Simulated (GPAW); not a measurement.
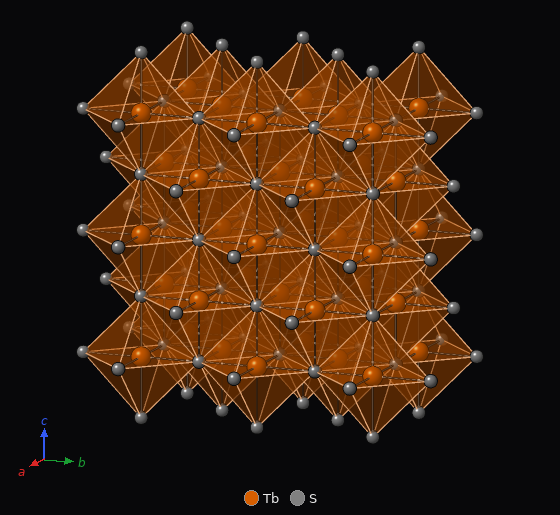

Polyhedra are drawn about Tb (bonds: S–Tb below 3.1 Å); other atoms are plain spheres.

TbS (space group Fm-3m, No. 225): an entry of the Crystallography Open Database, as set up for an electronic-structure calculation.

Sharing among the drawn polyhedra:

```tsv
site	polyhedron	corner-sharing neighbours	edge-sharing	face-sharing	bond (Å)
Tb	TbS6 octahedron	6	12	0	2.76
```

They form a three-dimensional framework of corner- and edge-sharing octahedra.

The PBE single point behind this (2 atoms in its input) took 1.9 min on one thread of Arm Neoverse V1. The host was shared, so the time is rough.
